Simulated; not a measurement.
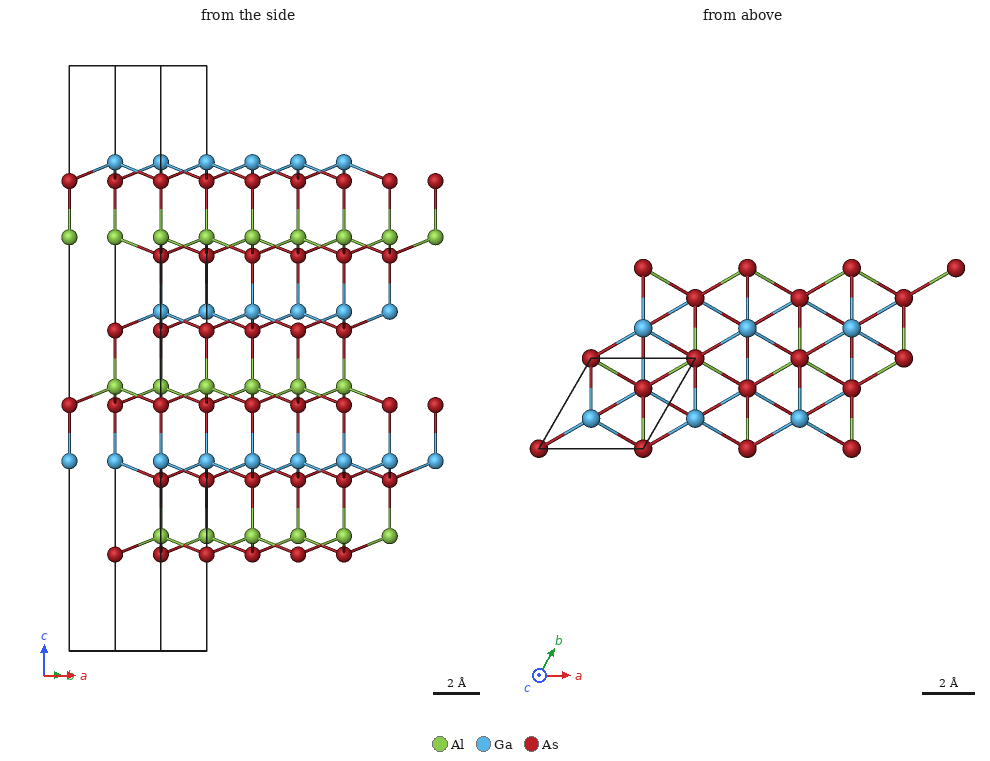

A ball-and-stick picture of a periodic slab, seen from the side and from above. The surface normal points up in side views; the box is the simulation cell. 3×2 cells are drawn in the plane, with atoms at the edges repeated.

The cell holds 3 Al, 3 Ga, 6 As.

What is exposed at the top and at the bottom?

The top face ends in Ga, the bottom face in As. The faces differ, so the slab can carry a dipole.

Give the thickness from the bottom atom to the top atom.

About 17 Å from the lowest to the highest atom, with about 8 Å of vacuum to the next image.

Go down through the slab and list the planes.

Twelve planes: Ga / As / Al / As / Ga / As / Al / As / Ga / As / Al / As.

It goes back to a structure listed in the Materials Project. The crystal was then opened or pressed together across a cut. It went into a calculation with the program.

The r2SCAN single point behind this (12 atoms in its input) needed 54 s of wall time on 2 threads of Intel Xeon 6975P-C (Granite Rapids), with a peak memory of 1.5 GiB. The host was shared, and the program was a development build.
